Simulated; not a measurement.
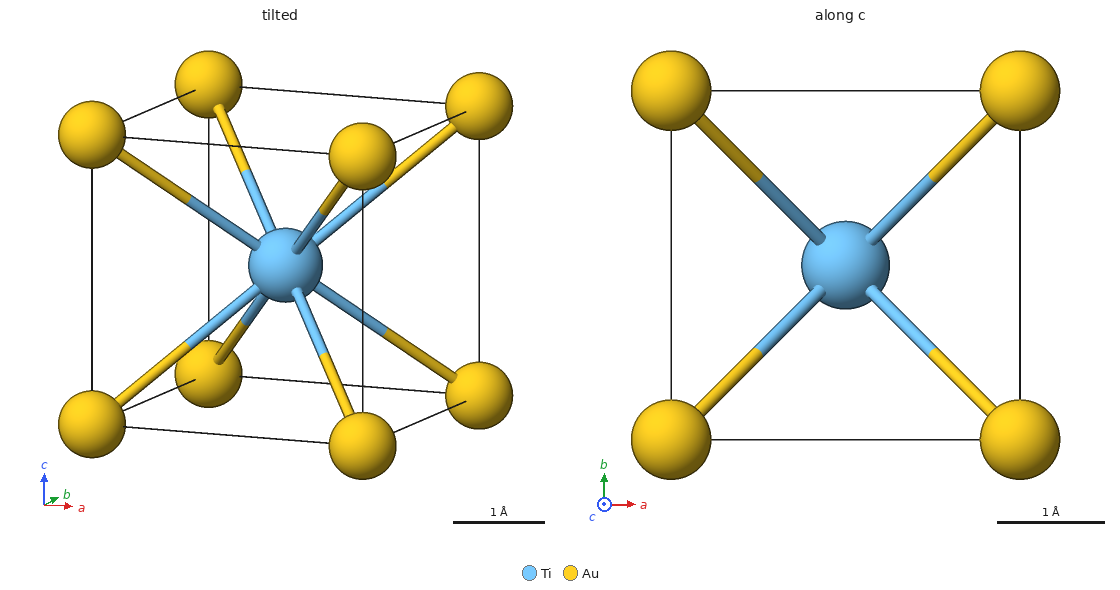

A ball-and-stick rendering, viewed slightly off an axis and along the c axis. Lines trace the edges of the conventional unit cell. Cell: a = 3.26 Å, b = 3.26 Å, c = 3.26 Å, α = 90.00°, β = 90.00°, γ = 90.00°.

Source of the structure: a structure as deposited in the Crystallography Open Database. Earlier steps of the study may have refined or changed the cell and positions. It was the input of a calculation with the program.

Question: Summary of the structure:

Answer: The formula is TiAu. It is primitive cubic, space group Pm-3m (No. 221). The structure type is caesium chloride (CsCl, B2) type. It has 2 atoms to the cell (1 Ti, 1 Au). Each Ti has eight Au in a cubic arrangement at about 2.8 Å. About every Au there are eight Ti in a cubic arrangement at about 2.8 Å. Some metal-metal contacts may not be counted. The bonds build a three-dimensional framework.

Results below were computed with an electronic-structure code, DFT PBE, scalar-relativistic, plane waves, PAW; the settings were a kinetic-energy cutoff of 420 eV, a 14×14×14 mesh of k-points, Gaussian smearing of 0.1 eV, no spin polarisation.

Question: Metal or not?

Answer: No gap: in this calculation bands cross the Fermi level.

Question: State the Bader charges by element.

Answer: Ti +1.37 e; Au -1.37 e.

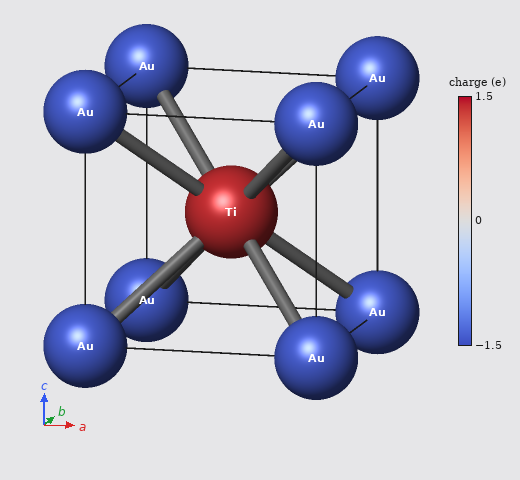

The atoms coloured by those charges. The run's cell of 2 atoms is drawn.

Question: Has the structure come to rest?

Answer: Yes. All forces vanish to within 0.01 eV/Å. The pressure is 0.0 GPa, close to zero.

Run time: the PBE single point behind this (2 atoms in its input) took 27 s (wall time) on one thread (processor not recorded). The program was a development build.
